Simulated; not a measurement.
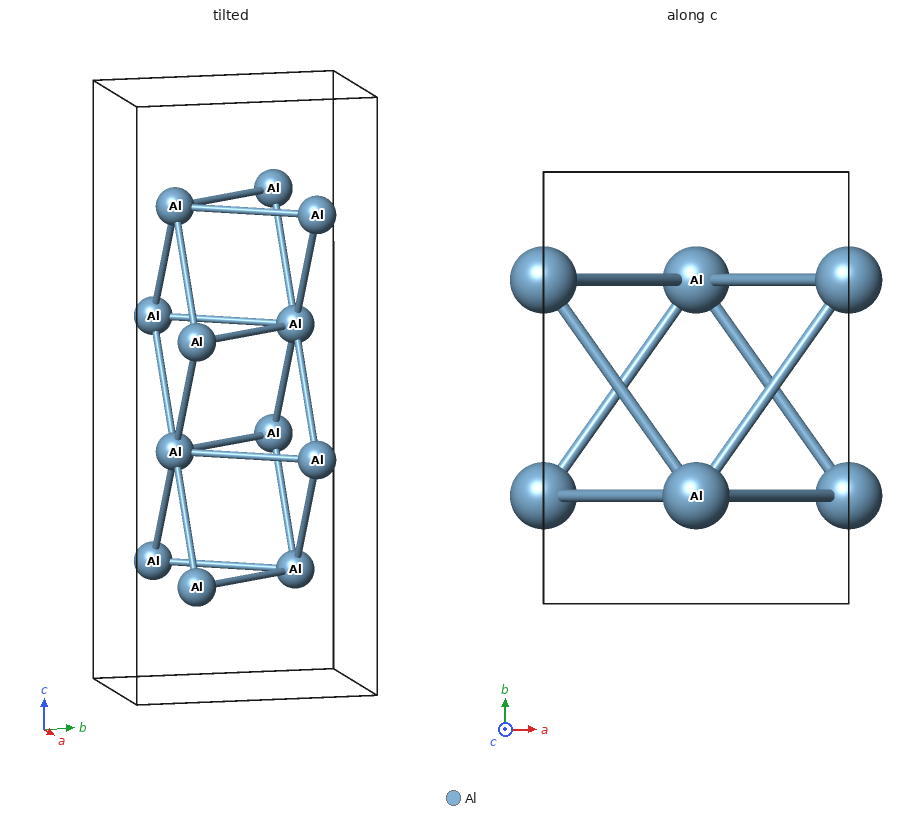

View slightly off an axis and along the c axis, drawn as a ball-and-stick model. The lines enclose the conventional unit cell; boundary atoms appear with their images.

Sticks join Al–Al up to 2.95 Å (cut-off distances).

### How many atoms count towards one cell?

8 (aluminium), counting shared atoms by their share.

### What kind of lattice is this?

Base-centred orthorhombic.

### Give the space group.

Cmme (No. 67), with Al on 4g and Al on 4g.

### In how many dimensions do the bonds extend?

The contacts within bonding distance build Al layers parallel to (001).

Provenance: a structure listed in the Materials Project. The crystal was then opened or pressed together across a cut. It was run through an electronic-structure code as a DFT input.

Timing: the PBEsol single point behind this (4 atoms in its input) took 4.4 s of wall time on 2 threads of AMD EPYC 9R45 (Zen 5), with a peak memory of 0.72 GiB. The host was shared with other jobs. The program was a development build.
